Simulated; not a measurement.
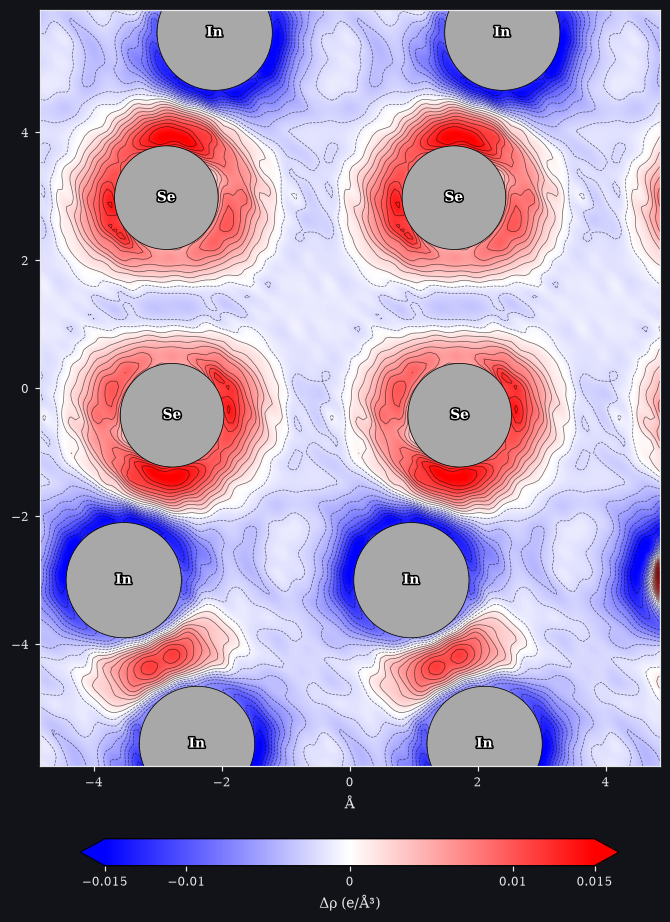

InSe. Difference of the valence pseudo-densities of two functionals at the same geometry, on the (11̄0) plane of the calculation cell: one of PBEsol and r2SCAN less the other.

Both computed with an electronic-structure code (plane waves, PAW), on the same k-point mesh. Grey discs cover the atomic cores.

```
CELL_PARAMETERS angstrom
5.94661 -2.06926 0.01756
5.94661 2.06926 0.01756
-1.60811 0.00000 4.19917
ATOMIC_POSITIONS crystal
In 0.88486 0.88486 0.01934
In 0.11514 0.11514 0.98066
Se 0.65294 0.65294 0.63354
Se 0.34706 0.34706 0.36646
```

**Which was subtracted from which, and what does the map show?**

It is r2SCAN less PBEsol. Against PBEsol, r2SCAN gives less density around In (−0.010 e/Å³ on average at 1.1 Å from the nucleus), more density around Se (+0.010 e/Å³ on average at 1.0 Å from the nucleus) and a change of +0.006 e/Å³ at the midpoint of In–Se and +0.010 e/Å³ at the midpoint of In–In.

Wall-clock times with 4 atoms in the input: PBEsol single point, 2.6 min; r2SCAN single point, 4.1 min. They ran on one thread of Intel Xeon Platinum 8375C (Ice Lake). Each time covers all that its run computed. The hosts were shared, so the times are rough. The program was a development build.
